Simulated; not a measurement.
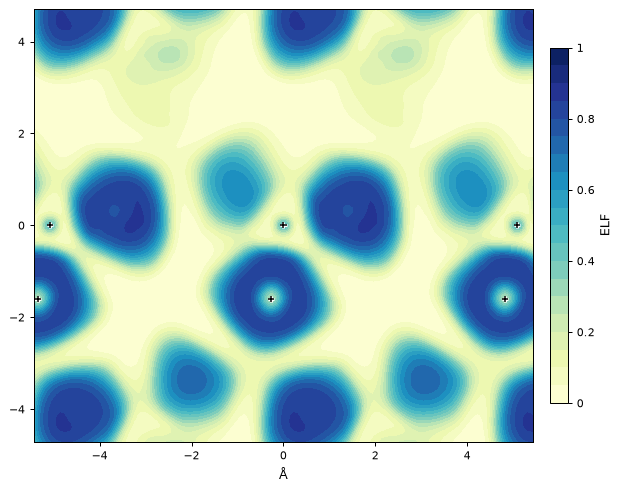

The ELF on a plane through atoms (crosses mark nuclei in the plane).

Level of theory: DFT, PBE, plane waves, PAW.

Candidates:
A. CdO, a = 3.55 Å, b = 3.55 Å, c = 5.16 Å, α = 90.00°, β = 90.00°, γ = 90.00°. Space group I-4m2; started from the zincblende prototype, which need not be the ambient phase; changed on purpose from its base cell (epitaxial xy strain -1.0%); computed pressure about 4 GPa in this cell.
B. SiO2, a = 5.08 Å, b = 5.08 Å, c = 7.10 Å, α = 90.00°, β = 90.00°, γ = 90.00°. Space group P4₁2₁2; started from the measured structure prototype, which need not be the ambient phase.

Question: Which candidate gave the map?

Answer: Candidate B: SiO2 on the (011) plane of the conventional cell, which holds Si and O. Si–O (1.62 Å): the ELF peaks at about 0.85 between the atoms; a polar covalent bond.

Wall-clock times: PBE single point (2 atoms), 1.8 s on 4 threads of AMD EPYC 7R43 (Zen 3); PBE relaxation (12 atoms), 73 s on 4 threads of Arm Neoverse V1. This isn't a like-for-like benchmark. The hosts were shared with other jobs. The program was a development build.
